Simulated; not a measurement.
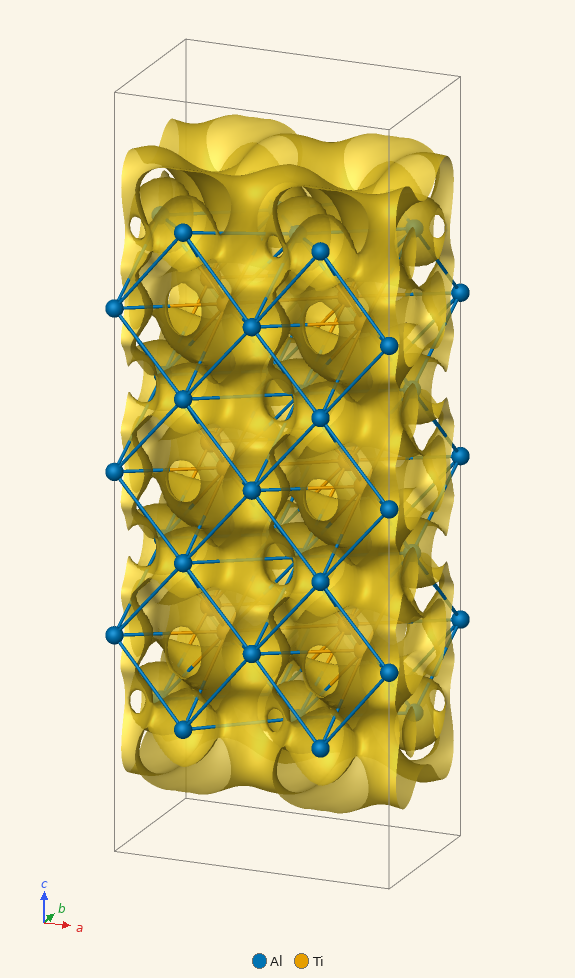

Figure. Ti2Al5 (slab). Isosurface of the ELF at 0.55 (yellow), seen slightly off an axis. Only the valence region is drawn (cores and ρ < 0.01 e/Å³ removed). Sticks mark near contacts.

Computed without spin polarisation.

Level of theory: DFT PBE, scalar-relativistic, plane waves, PAW.

In a PAW calculation such maps are meaningful between the atoms, not at the nuclei.

**Describe the localisation domains.**

At this value the surface marks out sheets that run through the cell in two directions, counted in one cell of 21 atoms. Counts are for one cell; the picture repeats the cell along the surface.

Values along the shortest contacts:
Al–Al (2.71 Å): the ELF peaks at about 0.70 between the atoms. Ti–Al (2.73 Å): the ELF is about 0.35 at the midpoint.

Run time: the PBE relaxation behind this (21 atoms in its input) took 8 min on 2 threads of Arm Neoverse V1, with a peak memory of 1.6 GiB. The host was shared, and the program was a development build.
